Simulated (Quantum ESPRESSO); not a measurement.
**Electronic-structure run, with input and output: C**

- system: C (R-3m, 4 atoms in the cell)
- method: Kohn-Sham DFT of a periodic cell, PBEsol, GBRV 1.5 PBEsol, no spin polarisation (Quantum ESPRESSO 7.5)

The structure derives from a Materials Project entry.

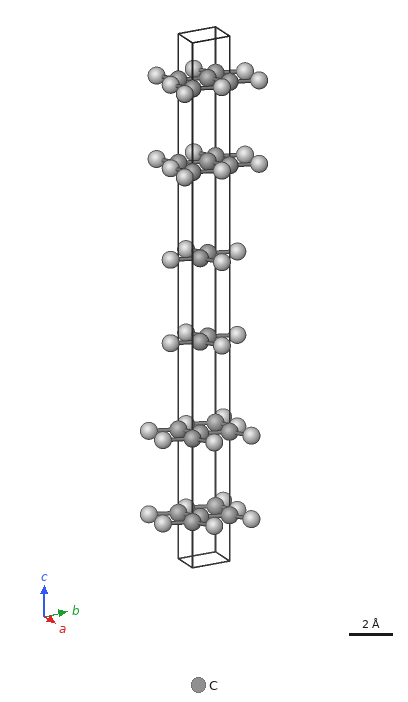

**Figure 1.** The structure as given in the input (ball-and-stick view of the cell 3 times as large as that of the calculation, set on its symmetry axes, seen slightly off an axis; neighbours outside the cell are drawn fainter).

### Input file
```
&CONTROL
  calculation = 'scf'
  prefix = 'pwscf'
  outdir = './tmp'
  pseudo_dir = './pseudo'
  tprnfor = .true.
  tstress = .true.
  disk_io = 'low'
/
&SYSTEM
  ibrav = 0
  celldm(1) = 8
  nat = 4
  ntyp = 1
  ecutwfc = 45
  ecutrho = 360
  nbnd = 14
  occupations = 'smearing'
  smearing = 'fd'
  degauss = 0.00367493
/
&ELECTRONS
  conv_thr = 8d-10
  electron_maxstep = 120
  mixing_beta = 0.5
/
ATOMIC_SPECIES
C     12.0110 c_pbesol_v1.2.uspp.F.UPF
CELL_PARAMETERS alat
  0.2912984705529   0.1681812503993   1.9564842672850
 -0.2912984705529   0.1681812503993   1.9564842672850
  0.0000000000000  -0.3363625007751   1.9564842672850
ATOMIC_POSITIONS crystal
C      0.0871730800    0.0871730800    0.0871730800
C      0.7538500600    0.7538500600    0.7538500600
C      0.2461499400    0.2461499400    0.2461499400
C      0.9128269200    0.9128269200    0.9128269200
K_POINTS automatic
12 12 12 0 0 0
```

### File bands.in
```
&CONTROL
  calculation = 'bands'
  prefix = 'pwscf'
  outdir = './tmp'
  pseudo_dir = './pseudo'
  disk_io = 'low'
  verbosity = 'high'
/
&SYSTEM
  ibrav = 0
  celldm(1) = 8
  nat = 4
  ntyp = 1
  ecutwfc = 45
  ecutrho = 360
  nbnd = 14
  occupations = 'smearing'
  smearing = 'fd'
  degauss = 0.00367493
/
&ELECTRONS
  conv_thr = 1d-08
  electron_maxstep = 120
  mixing_beta = 0.5
  diago_full_acc = .true.
  startingwfc = 'random'
/
ATOMIC_SPECIES
C     12.0110 c_pbesol_v1.2.uspp.F.UPF
CELL_PARAMETERS alat
  0.2912984705529   0.1681812503993   1.9564842672850
 -0.2912984705529   0.1681812503993   1.9564842672850
  0.0000000000000  -0.3363625007751   1.9564842672850
ATOMIC_POSITIONS crystal
C      0.0871730800    0.0871730800    0.0871730800
C      0.7538500600    0.7538500600    0.7538500600
C      0.2461499400    0.2461499400    0.2461499400
C      0.9128269200    0.9128269200    0.9128269200
K_POINTS crystal
60
 0.0000000000  0.0000000000  0.0000000000 1
 0.0555555556  0.0000000000  0.0000000000 1
 0.1111111111  0.0000000000  0.0000000000 1
 0.1666666667  0.0000000000  0.0000000000 1
 0.2222222222  0.0000000000  0.0000000000 1
 0.2777777778  0.0000000000  0.0000000000 1
 0.3333333333  0.0000000000  0.0000000000 1
 0.3888888889  0.0000000000  0.0000000000 1
 0.4444444444  0.0000000000  0.0000000000 1
 0.5000000000  0.0000000000  0.0000000000 1
 0.5000000000  0.0343185714 -0.0343185714 1
 0.5000000000  0.0686371427 -0.0686371427 1
 0.5000000000  0.1029557141 -0.1029557141 1
 0.5000000000  0.1372742855 -0.1372742855 1
 0.5000000000  0.1715928569 -0.1715928569 1
 0.8284071431  0.5000000000  0.1715928569 1
 0.7985519483  0.5000000000  0.2014480517 1
 0.7686967535  0.5000000000  0.2313032465 1
 0.7388415586  0.5000000000  0.2611584414 1
 0.7089863638  0.5000000000  0.2910136362 1
 0.6791311690  0.5000000000  0.3208688310 1
 0.6492759742  0.5000000000  0.3507240258 1
 0.6194207793  0.5000000000  0.3805792207 1
 0.5895655845  0.5000000000  0.4104344155 1
 0.5597103897  0.5000000000  0.4402896103 1
 0.5298551948  0.5000000000  0.4701448052 1
 0.5000000000  0.5000000000  0.5000000000 1
 0.2500000000  0.2500000000  0.2500000000 1
 0.0000000000  0.0000000000  0.0000000000 1
 0.0279830357  0.0000000000 -0.0279830357 1
 0.0559660714  0.0000000000 -0.0559660714 1
 0.0839491071  0.0000000000 -0.0839491071 1
 0.1119321428  0.0000000000 -0.1119321428 1
 0.1399151785  0.0000000000 -0.1399151785 1
 0.1678982142  0.0000000000 -0.1678982142 1
 0.1958812499  0.0000000000 -0.1958812499 1
 0.2238642856  0.0000000000 -0.2238642856 1
 0.2518473213  0.0000000000 -0.2518473213 1
 0.2798303570  0.0000000000 -0.2798303570 1
 0.3078133927  0.0000000000 -0.3078133927 1
 0.3357964284  0.0000000000 -0.3357964284 1
 0.6642035716  0.3357964284  0.0000000000 1
 0.6313628573  0.3686371427  0.0000000000 1
 0.5985221429  0.4014778571  0.0000000000 1
 0.5656814286  0.4343185714  0.0000000000 1
 0.5328407143  0.4671592857  0.0000000000 1
 0.5000000000  0.5000000000  0.0000000000 1
 0.6642035716  0.6642035716  0.1715928569 1
 0.6477832144  0.6477832144  0.2044335712 1
 0.6313628573  0.6313628573  0.2372742855 1
 0.6149425001  0.6149425001  0.2701149998 1
 0.5985221429  0.5985221429  0.3029557141 1
 0.5821017858  0.5821017858  0.3357964284 1
 0.5656814286  0.5656814286  0.3686371427 1
 0.5492610715  0.5492610715  0.4014778571 1
 0.5328407143  0.5328407143  0.4343185714 1
 0.5164203572  0.5164203572  0.4671592857 1
 0.5000000000  0.5000000000  0.5000000000 1
 0.5000000000  0.0000000000  0.0000000000 1
 0.8284071431  0.3357964284  0.3357964284 1
```

Machine: 2 threads of AMD EPYC (Zen 5), 64 GiB of memory available, shared host.

Run as:
```bash
OMP_NUM_THREADS=1 mpirun -n 2 pw.x -nk 2 -in pw.in > pw.out
OMP_NUM_THREADS=1 mpirun -n 2 pw.x -nk 2 -in bands.in > bands.out
```

### What the program printed
```
This program is part of the open-source Quantum ESPRESSO suite
     for quantum simulation of materials; please cite
         "P. Giannozzi et al., J. Phys.:Condens. Matter 21 395502 (2009);
         "P. Giannozzi et al., J. Phys.:Condens. Matter 29 465901 (2017);
         "P. Giannozzi et al., J. Chem. Phys. 152 154105 (2020);
          URL
     in publications or presentations arising from this work. More details at

     Message from routine setup:
     using ibrav=0 with symmetry is DISCOURAGED, use correct ibrav instead

     K-points division:     npool     =       2
     Subspace diagonalization in iterative solution of the eigenvalue problem:
     a serial algorithm will be used

     G-vector sticks info
     --------------------
     sticks:   dense  smooth     PW     G-vecs:    dense   smooth      PW
     Sum        2089    1031    387                33881    11995    2657

     Using Slab Decomposition

     bravais-lattice index     =            0
     lattice parameter (alat)  =       8.0000  a.u.
     unit-cell volume          =     294.4512 (a.u.)^3
     number of atoms/cell      =            4
     number of atomic types    =            1
     number of electrons       =        16.00
     number of Kohn-Sham states=           14
     kinetic-energy cutoff     =      45.0000  Ry
     charge density cutoff     =     360.0000  Ry
     scf convergence threshold =      8.0E-10
     mixing beta               =       0.5000
     number of iterations used =            8  plain     mixing
     Exchange-correlation= SLA  PW   PSX  PSC
                           (   1   4  10   8   0   0   0)

     celldm(1)=   8.000000  celldm(2)=   0.000000  celldm(3)=   0.000000
     celldm(4)=   0.000000  celldm(5)=   0.000000  celldm(6)=   0.000000

     crystal axes: (cart. coord. in units of alat)
               a(1) = (   0.291298   0.168181   1.956484 )
               a(2) = (  -0.291298   0.168181   1.956484 )
               a(3) = (   0.000000  -0.336363   1.956484 )

     reciprocal axes: (cart. coord. in units 2 pi/alat)
               b(1) = (  1.716453  0.990994  0.170374 )
               b(2) = ( -1.716453  0.990994  0.170374 )
               b(3) = ( -0.000000 -1.981989  0.170374 )

     PseudoPot. # 1 for C  read from file:
     c_pbesol_v1.2.uspp.F.UPF
     Pseudo is Ultrasoft + core correction, Zval =  4.0
     Generated by new atomic code, or converted to UPF format
     Using radial grid of  721 points,  4 beta functions with:
                l(1) =   0
                l(2) =   0
                l(3) =   1
                l(4) =   1
     Q(r) pseudized with  8 coefficients,  rinner =    1.100   1.100   1.100

     atomic species   valence    mass     pseudopotential
     C                 4.00    12.01100     C ( 1.00)

     12 Sym. Ops., with inversion, found

   Cartesian axes

     site n.     atom                  positions (alat units)
         1        C      tau(   1) = (  -0.0000000   0.0000000   0.5116583  )
         2        C      tau(   2) = (  -0.0000000   0.0000000   4.4246873  )
         3        C      tau(   3) = (   0.0000000   0.0000000   1.4447655  )
         4        C      tau(   4) = (   0.0000000   0.0000000   5.3577945  )

     number of k points=   189  Fermi-Dirac smearing, width (Ry)=  0.0037

     Number of k-points >= 100: set verbosity='high' to print them.

     Dense  grid:    33881 G-vectors     FFT dimensions: (  96,  96,  96)

     Smooth grid:    11995 G-vectors     FFT dimensions: (  72,  72,  72)

     Initial potential from superposition of free atoms

     starting charge      15.9998, renormalised to      16.0000
     Starting wfcs are   16 randomized atomic wfcs

     Self-consistent Calculation

     iteration #  1     ecut=    45.00 Ry     beta= 0.50
     Davidson diagonalization with overlap
     ethr =  1.00E-02,  avg # of iterations =  4.3

     total energy              =     -45.88497435 Ry
     estimated scf accuracy    <       0.38677047 Ry

     iteration #  2     ecut=    45.00 Ry     beta= 0.50
     Davidson diagonalization with overlap
     ethr =  2.42E-03,  avg # of iterations =  2.4

     total energy              =     -45.89456828 Ry
     estimated scf accuracy    <       0.03569888 Ry

     iteration #  3     ecut=    45.00 Ry     beta= 0.50
     Davidson diagonalization with overlap
     ethr =  2.23E-04,  avg # of iterations =  3.7

     total energy              =     -45.90003238 Ry
     estimated scf accuracy    <       0.00091648 Ry

     iteration #  4     ecut=    45.00 Ry     beta= 0.50
     Davidson diagonalization with overlap
     ethr =  5.73E-06,  avg # of iterations =  4.6

     total energy              =     -45.90011461 Ry
     estimated scf accuracy    <       0.00007688 Ry

     iteration #  5     ecut=    45.00 Ry     beta= 0.50
     Davidson diagonalization with overlap
     ethr =  4.80E-07,  avg # of iterations =  2.0

     total energy              =     -45.90012254 Ry
     estimated scf accuracy    <       0.00000354 Ry

     iteration #  6     ecut=    45.00 Ry     beta= 0.50
     Davidson diagonalization with overlap
     ethr =  2.21E-08,  avg # of iterations =  2.1

     total energy              =     -45.90012349 Ry
     estimated scf accuracy    <       0.00000190 Ry

     iteration #  7     ecut=    45.00 Ry     beta= 0.50
     Davidson diagonalization with overlap
     ethr =  1.19E-08,  avg # of iterations =  2.0

     total energy              =     -45.90012369 Ry
     estimated scf accuracy    <       0.00000003 Ry

     iteration #  8     ecut=    45.00 Ry     beta= 0.50
     Davidson diagonalization with overlap
     ethr =  2.10E-10,  avg # of iterations =  2.2

     End of self-consistent calculation

     Number of k-points >= 100: set verbosity='high' to print the bands.

     the Fermi energy is     4.8066 ev

!    total energy              =     -45.90012370 Ry
     estimated scf accuracy    <          4.6E-10 Ry
     smearing contrib. (-TS)   =      -0.00011928 Ry
     internal energy E=F+TS    =     -45.90000441 Ry

     The total energy is F=E-TS. E is the sum of the following terms:
     one-electron contribution =     -30.36581200 Ry
     hartree contribution      =      21.78281919 Ry
     xc contribution           =     -14.39979737 Ry
     ewald contribution        =     -22.91721423 Ry

     convergence has been achieved in   8 iterations

     Forces acting on atoms (cartesian axes, Ry/au):

     atom    1 type  1   force =     0.00000000   -0.00000000    0.00010519
     atom    2 type  1   force =     0.00000000    0.00000000   -0.00018567
     atom    3 type  1   force =     0.00000000   -0.00000000    0.00018567
     atom    4 type  1   force =     0.00000000   -0.00000000   -0.00010519

     Total force =     0.000302     Total SCF correction =     0.000008

     Computing stress (Cartesian axis) and pressure

          total   stress  (Ry/bohr**3)                   (kbar)     P=      -20.96
  -0.00020327   0.00000000  -0.00000000          -29.90        0.00       -0.00
   0.00000000  -0.00020327   0.00000000            0.00      -29.90        0.00
  -0.00000000   0.00000000  -0.00002091           -0.00        0.00       -3.08

=------------------------------------------------------------------------------=
   JOB DONE.
=------------------------------------------------------------------------------=
```

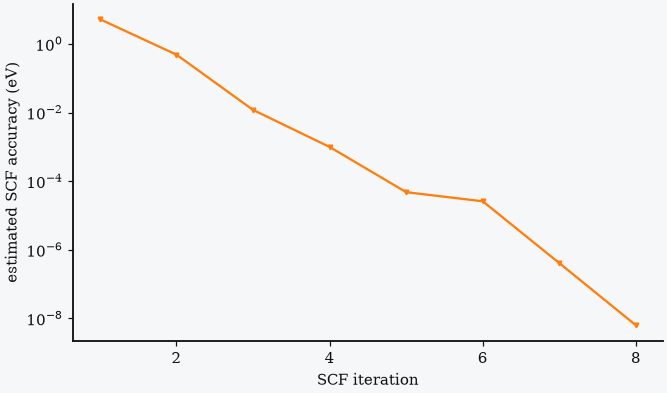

**Figure 2.** Convergence of the self-consistent field: estimated SCF accuracy against the iteration. The field takes 8 iterations in all.

### Results in brief

| quantity | value |
| --- | --- |
| outcome | converged |
| space group (tolerance 0.01 Å) | R-3m (166) |
| electrons treated | 16 |
| free energy | −624.5030 eV |
| Fermi energy of the self-consistent step | 4.807 eV |
| gap on the k-point mesh | 0.19 eV |
| gap on the band path | 0.07 eV |
| pressure | −2.10 GPa |
| largest force (length of the vector) | 0.005 eV/Å |
| wall time | 97 s (CPU time 3.2 min) |
| peak memory | 0.52 GiB |
